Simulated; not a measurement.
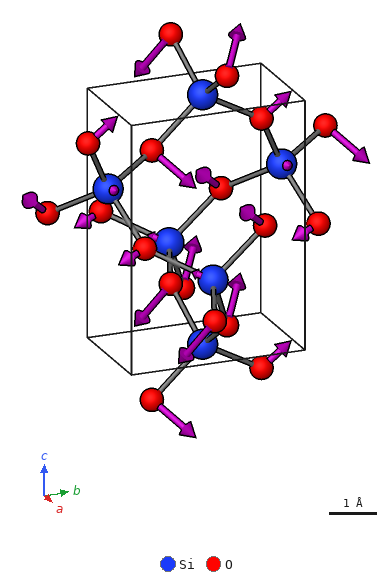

The lowest optical mode of a crystal of SiO₂, space group P3₂21 (No. 154), at the zone centre. The purple arrows are the displacements of the atoms (eigenvector over the root of the mass), of arbitrary overall length and sign. A ball-and-stick model of the cell of the calculation, seen slightly off an axis.

Computed with an electronic-structure code, DFT PBEsol, scalar-relativistic, plane waves, PAW. Settings: plane-wave cutoff 420 eV; k-point mesh 6 × 6 × 4; occupations gaussian; smearing width 0.05 eV; no spin polarisation.

Frequencies are those without the non-analytic (LO–TO) term.

Is this crystal at a minimum with respect to the drawn distortion?

Yes: this softest mode has a real frequency, and so have all others here. That speaks for this wave vector alone: the rest of the zone wasn't checked in this run. This is the E mode (doubly degenerate; one member of the set is drawn) at 120 cm⁻¹, the lowest optical level, infrared- and Raman-active by symmetry. Atoms of one kind move against one another, with no net shift of any sublattice; it mainly bends the O–Si bonds; the kinetic energy is shared as O 95 %, Si 5 %.

Timing: the PBEsol phonon run behind this took 2 min of wall time on 2 threads of Arm Neoverse V1, with a peak memory of 0.5 GiB. The command was `dft run input.yaml --threads 2 --pin off --max-ram 5120MiB --backend cpu --events-out ev --progress --plain --runs-dir out`. The host was shared with other jobs. The program was a development build.
